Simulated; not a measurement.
A structure file:

```
Zr S
1.0
     3.71231    0.00000    0.00000
     0.00000    5.25000    0.00000
     0.00000    0.00000    3.71231
Zr S
2 2
Direct
  0.00000 0.00000 0.00000
  0.50000 0.50000 0.50000
  0.00000 0.50000 0.05714
  0.50000 0.00000 0.55714
```

Question: Summarise the structure in words.

Answer: The structure is one of ZrS. The atoms follow space group Imm2 (No. 44); the Bravais lattice is body-centred orthorhombic. Content of the cell: 2 Zr, 2 S (Z = 2). Each Zr has six S in a distorted octahedral arrangement at 2.48 to 2.78 Å. About every S there are six Zr in a distorted octahedral arrangement at 2.48 to 2.78 Å. Some metal-metal contacts may not be counted. The bonds build a three-dimensional framework.

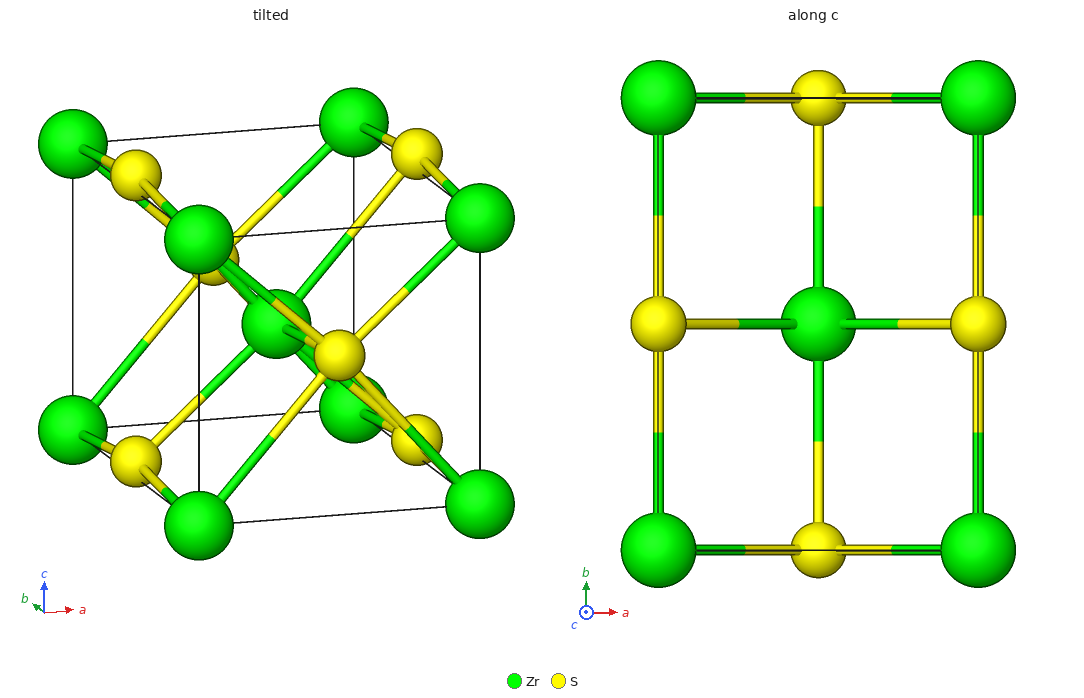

The crystal in a ball-and-stick representation, seen slightly off an axis and along the c axis. One conventional unit cell is framed, with atoms on its boundary repeated. Colours: zirconium green, sulfur yellow.

Provenance: a structure as deposited in the Crystallography Open Database. The cell was then strained or its atoms displaced on purpose. It went into a calculation with the program.

At this level of theory the cell isn't at rest (force components up to 0.8 eV/Å), so its distances can differ from those at equilibrium, the more so the softer the solid.

The r2SCAN single point behind this (2 atoms in its input) took 3.5 min on one thread of AMD EPYC (Zen 3), with a peak memory of 0.91 GiB. Launch command: `dft run input.yaml --threads 1 --pin off --max-ram 2560MiB --backend cpu --events-out ev --progress --plain --runs-dir out`. The host was shared, and the program was a development build.
